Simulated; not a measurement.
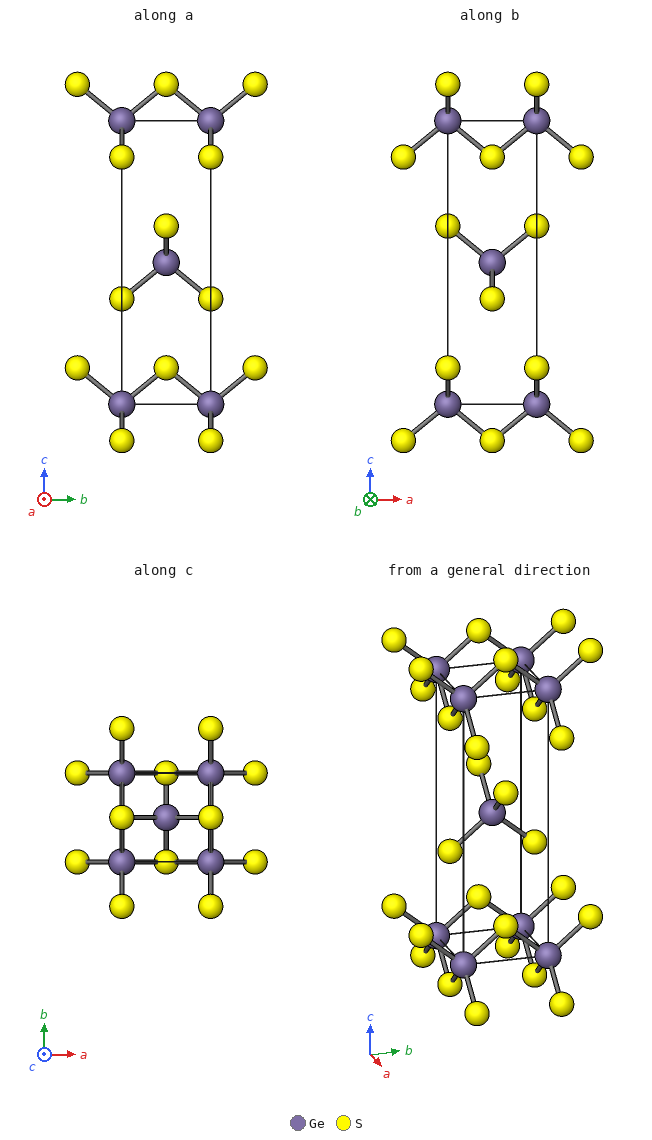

Shown here is a ball-and-stick view of the crystal, taken along the a axis, along the b axis, along the c axis and from a general direction. Lines trace the edges of the conventional unit cell. Some neighbours outside the box are added.

Sticks join Ge–S up to 2.83 Å (cut-off distances).

The composition is GeS2.

Q: What is the coordination of S?

A: Each S has two Ge in a bent arrangement.

Q: Which atoms are bonded to Ge?

A: Each Ge has four S in a distorted tetrahedral arrangement.

Q: What is the topology of the bonding, in broad terms?

A: The contacts within bonding distance build GeS2 layers parallel to (001).

It goes back to a structure listed in the Materials Project. Earlier steps of the study may have refined or changed the cell and positions. It was run through an electronic-structure code as a DFT input.

The PBEsol single point behind this (6 atoms in its input) took 3.7 s of wall time on 2 threads of Arm Neoverse V2, with a peak memory of 0.43 GiB. The host was shared, so the time is rough. The program was a development build.
